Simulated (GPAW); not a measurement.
System: TmSb (space group Fm-3m).

Calculation (GPAW 26.7.0): PAW DFT in plane waves, on a grid or in atomic orbitals, collinear spins; energies at scaled volumes of the given cell, shape and fractions fixed, counted from the fit's minimum, third-order Birch-Murnaghan fit. All runs: collinear spin.

| setting | value |
| --- | --- |
| k mesh | 5×5×5 |
| occupations | Fermi–Dirac |
| smearing width | 0.05 eV |
| potentials | GPAW PAW data sets (gpaw data 1.2.1) |
| wave cutoff | 800 eV |

Predict the energy against volume, with one curve for each functional. The cases: PBE + D4; r2SCAN + D4; PBE + D3.

The fitted equilibrium volumes, smallest first, are PBE + D4 29.427, PBE + D3 29.899, r2SCAN + D4 29.943 Å³/atom. The fitted bulk moduli, smallest first, are PBE + D3 46.5, PBE + D4 48.9, r2SCAN + D4 52.5 GPa.

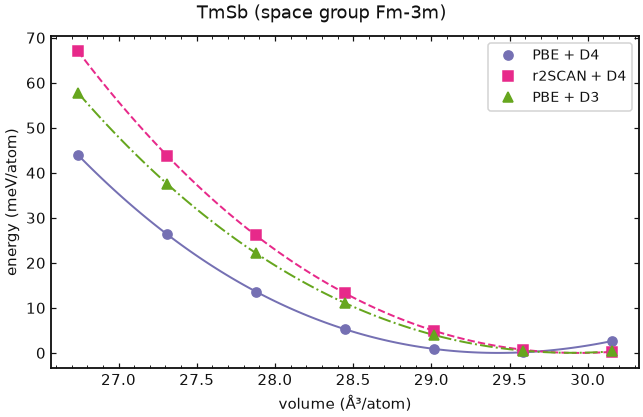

Caveats: compensation charges of f shells cut short; the fit and the printed pressures may not fully agree, or the minimum may lie near the end of the range (r2SCAN + D4); may lie on a higher state.

Timing: 3 timed runs behind this (inputs of 2 atoms) took 5.3 to 33 min of wall time each, on one thread of various Arm Neoverse and Intel Xeon processors. The hosts were shared with other jobs.
